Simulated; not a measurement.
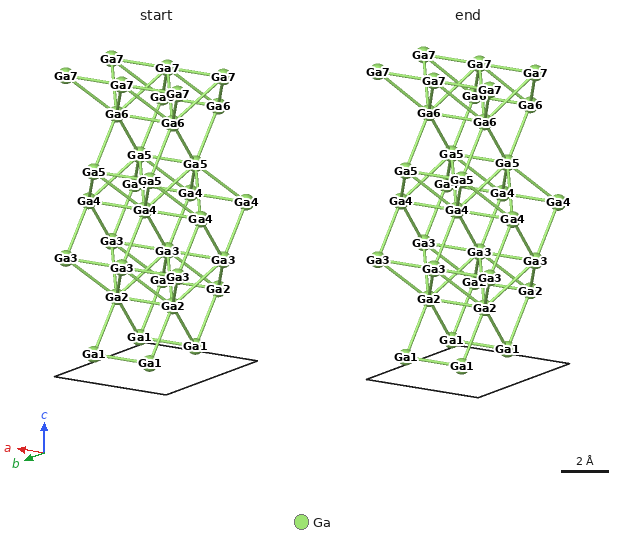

The structure of a slab of composition Ga (cut from the C2/c phase) before (left) and after (right) a relaxation, at one scale.

The picture is a ball-and-stick view of the 2 × 2 repeat of the cell, outlined in the plane, without the vacuum, seen from a free direction.

Case: (0 1 0) slab, atoms relaxed. The slab is the (0 1 0) face of Ga.

These are results of DFT PBE, scalar-relativistic, plane waves, PAW, not measurements.

The input:
```yaml
crystal:
  lattice:
    - [2.8080461713, 0.0, 0.0]
    - [0.1776514392, 3.3860583513, 0.0]
    - [0.0, 0.0, 27.0893463968]
  atoms:
    - { symbol: Ga, position: [0.5, 0.75, 0.2768616079] }
    - { symbol: Ga, position: [0.5, 0.25, 0.3566261634] }
    - { symbol: Ga, position: [0.0, 0.75, 0.425620536] }
    - { symbol: Ga, position: [0.0, 0.25, 0.5053850915] }
    - { symbol: Ga, position: [0.5, 0.75, 0.574379464] }
    - { symbol: Ga, position: [0.5, 0.25, 0.6541440196] }
    - { symbol: Ga, position: [0.0, 0.75, 0.7231383921] }
basis:
  ecutwfc: 420
kpoints:
  mp_grid: { grid: [12, 10, 1] }
hamiltonian:
  xc: pbe
scf:
  occupations: { method: gaussian, width: 0.1 }
output:
  forces: true
  eigenvalues: true
relax:
  adjacent_minimum: "off"
  f_tol: 0.02
  max_steps: 60
efield:
  axis: 3
  dipole_correction: true
```

### What changed between the two?

After 3 geometry steps the energy has fallen by 17.5 meV per cell of the calculation. The largest force component goes from 0.19 to 0.0023 eV/Å. The largest move relative to the structure's centre is that of Ga7, 0.18 Å along the normal (+c). The cell doesn't change. Near-neighbour distances that change, for instance: Ga6–Ga7 2.844 → 2.924 Å, Ga6–Ga7 (another image) 2.931 → 3.008 Å, Ga4–Ga5 2.844 → 2.881 Å, Ga4–Ga5 (another image) 2.931 → 2.966 Å. Bond angles that change, for instance: Ga6–Ga7–Ga6 97.8° → 94.3°, Ga6–Ga7–Ga6 100.7° → 97.3°, Ga6–Ga7–Ga6 71.9° → 69.7°. The run took about 4 core-minutes on a shared host.
